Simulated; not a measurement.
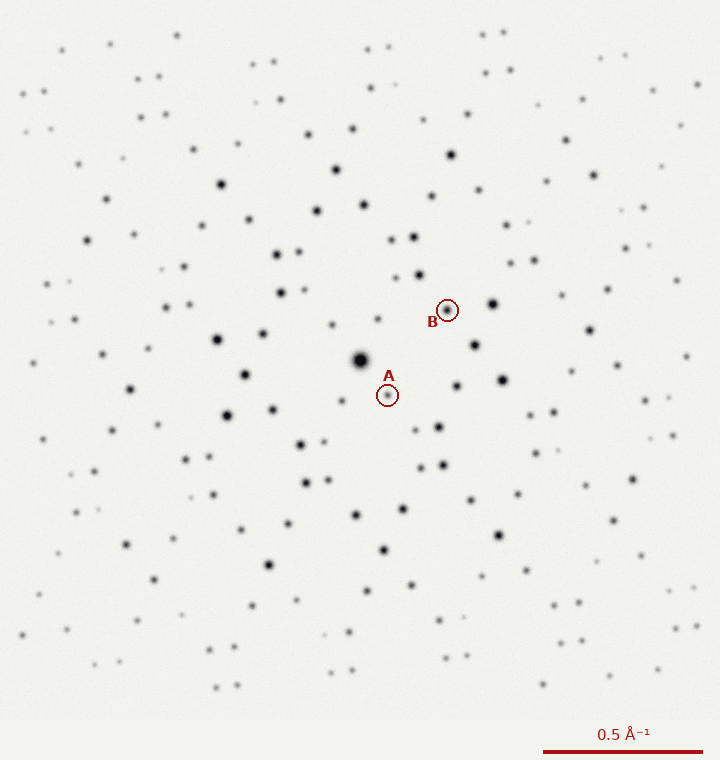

The pattern is a kinematic simulation for 100 kV electrons (no multiple scattering; isotropic B = 0.8 Å²). Two individuals of a reflection twin are superposed (a geometric construction: whether this twin forms is not tested). Crystal: CrAgSe₂, space group R3m (No. 160), a = 3.682 Å, c = 21.230 Å (hexagonal axes), zone axis [100]. Structure: the input geometry of an electronic-structure calculation (not necessarily at equilibrium).

In the first individual spot A is 0 0 -3 and spot B is 0 1 -1.

Find the twin plane.

(01-4). The spot positions of the combined pattern are mirror-symmetric about the row through 0 1 -4 (d = 2.733 Å), which both individuals share, while a single individual has only symmetry 2 without that mirror line. Friedel's law adds a mirror line at right angles, along which no low-index reflection lies.

Which other reflections coincide?

Off the common row, 0 1 11, 0 0 15, 0 2 7 and their kin fall on spots of the second individual; about 22 % of the first individual's visible spots are shared.

Time and hardware: the calculation behind this (8 atoms in its input) took 81 s of wall time on 2 threads (processor not recorded). The program was a development build.
